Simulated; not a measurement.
## AgO: an electron-density study

Space group F-43m; the calculation finds a residual pressure of about 18 GPa at this fixed cell. It comes out metallic at this level (no spin, no Hubbard term), which in such compounds can be an artefact. So large a residual pressure suggests that the database cell is idealised or belongs to other conditions.

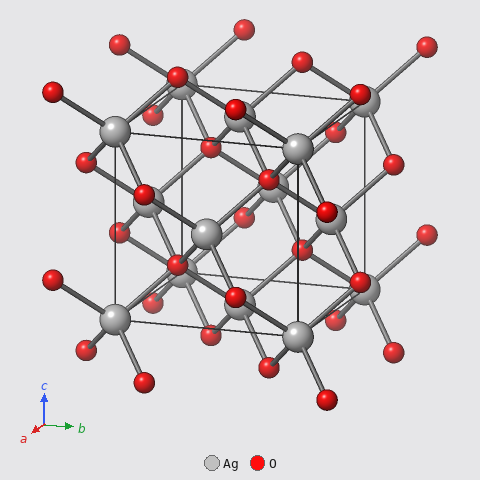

The conventional cell.

```
Ag O
1.0
     4.81600    0.00000    0.00000
     0.00000    0.00000   -4.81600
     0.00000    4.81600    0.00000
Ag O
4 4
Direct
  0.50000 0.50000 0.00000
  0.00000 0.50000 0.50000
  0.00000 0.00000 0.00000
  0.50000 0.00000 0.50000
  0.25000 0.75000 0.25000
  0.75000 0.75000 0.75000
  0.75000 0.25000 0.25000
  0.25000 0.25000 0.75000
```

All numbers below come from DFT PBE, scalar-relativistic, plane waves, PAW.

Core electrons are frozen (PAW), so the maps are meaningful between the atoms, not at the nuclei.

## 1. Bonding charge

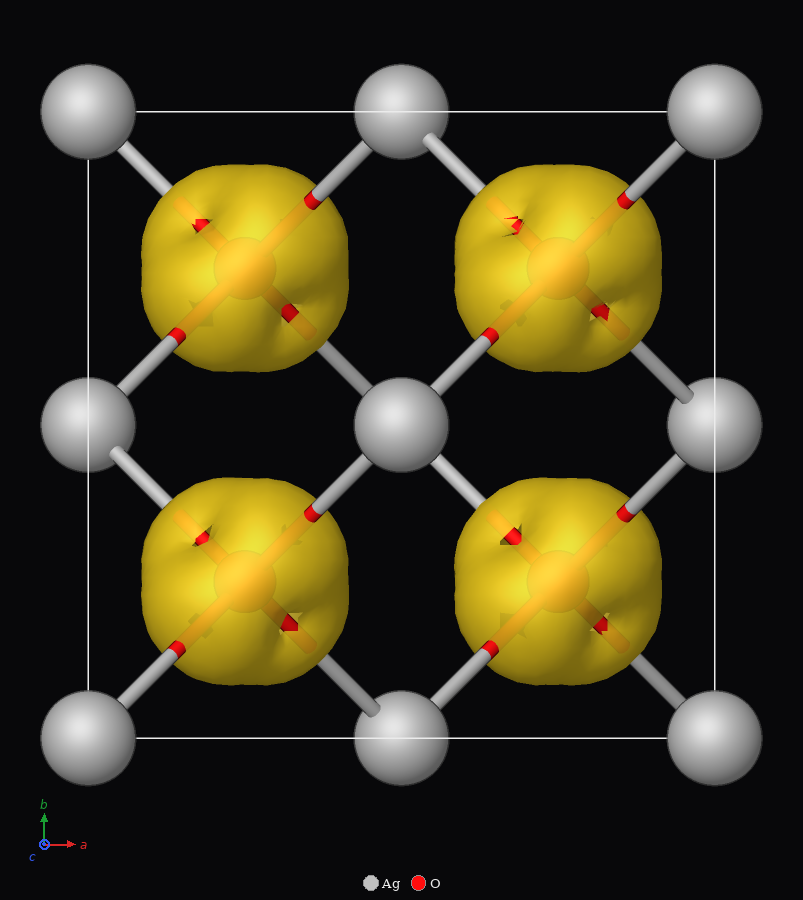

Deformation density (self-consistent density less superposed neutral spherical atoms): yellow surfaces at +0.08, none at −0.08 e/Å³, in the conventional cell seen along the c axis (the regions close to the nuclei are left out). Cores are masked to 0.9 Å (Ag) and 0.6 Å (O).

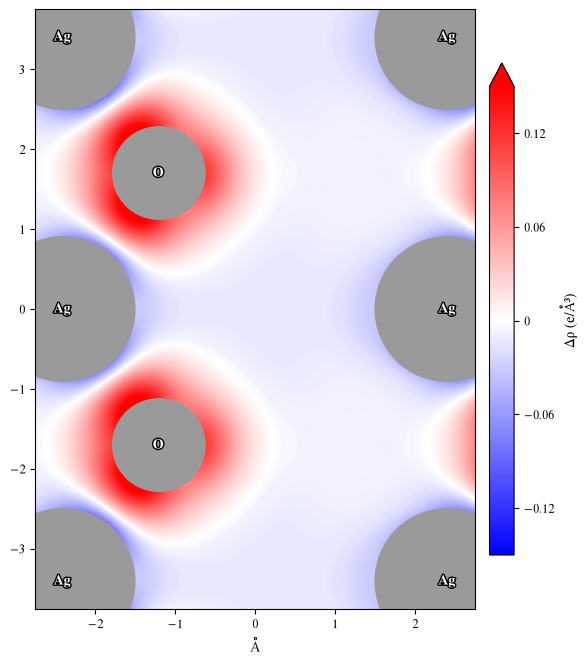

Second picture: a map on the (110) plane of the conventional cell, with grey discs over the atomic cores.

Q: Read the map: where is density gained and where lost?

A: Ag–O (2.09 Å): Δρ is about zero at the midpoint (close to a masked core, so read it with care).
- Ag–Ag (3.41 Å): Δρ is +0.016 e/Å³ at the midpoint.
- Over the whole cell, outside the masked cores, the largest gain, 0.15 e/Å³, lies 0.7 Å from an oxygen nucleus and 1.4 Å from a silver one, and the largest loss lies at the edge of the masked core of Ag.
- In all about 0.20 e an atom is rearranged against the free atoms.
- Bader charges: Ag +0.87 and O −0.87 e.

## 2. States by energy

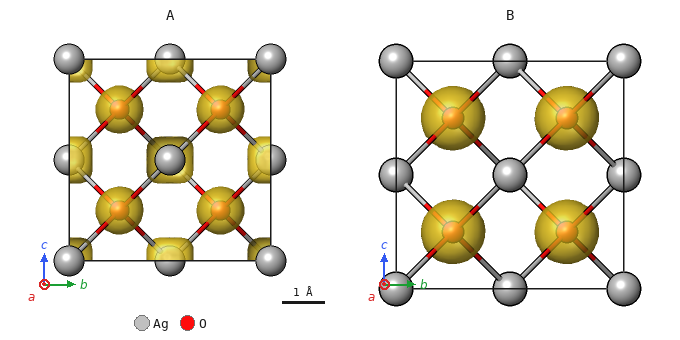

AgO: densities of the states in two energy windows, as isosurfaces (each at a level of its own) in the conventional cell.

Q: Match the panels to the energy ranges (zero at the Fermi level): −18.5 to −17.9 eV and −1.2 to 0.0 eV.

A: Panel A: −1.2 to 0.0 eV, the filled states just under the Fermi level, mainly Ag 4d (50 %) and O 2p (50 %).
Panel B: −18.5 to −17.9 eV, a separate group of bands (semicore or deep states), mainly O 2s (90 %).
The characters are Löwdin shares on a minimal set of atomic orbitals.

## 3. Moving an atom

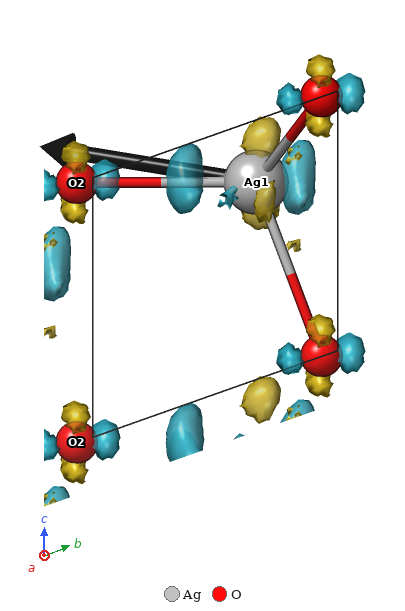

Ag1 was moved by 0.05 Å along [0 −2 1] in the axes of the cell drawn (arrow, not to scale). Change of the density less the rigid motion of the neutral atom's own density: yellow surfaces at +0.015 and cyan ones at −0.015 e/Å³, in the cell of the calculation (origin moved) seen along the a axis.

Q: How do the electrons respond beyond following the atom?

A: About 0.03 e is rearranged in the cell. Outside the cores the largest gain lies at the edge of the masked core of Ag, and the largest loss lies there too, on other sides.

Q: How much does the computed force on the atom change?

A: The force on it changes by 0.25 eV/Å along the move, against it: a stiffness of about 5 eV/Å² for this sublattice shift.

## 4. Putting it together

Charge passes from Ag (Pauling electronegativity 1.93) to O (3.44), the direction that the scale predicts; the Bader charges fall short of whole formal charges, as they usually do.

Cost: 3 timed runs behind this (inputs of 2 atoms) took 2.3 to 40 s of wall time each, on one thread of Arm Neoverse V1. Launch command: `dft run input.yaml --threads 1 --pin off --max-ram 2560MiB --backend cpu --events-out ev --progress --plain --runs-dir out`. The hosts were shared with other jobs. The program was a development build.
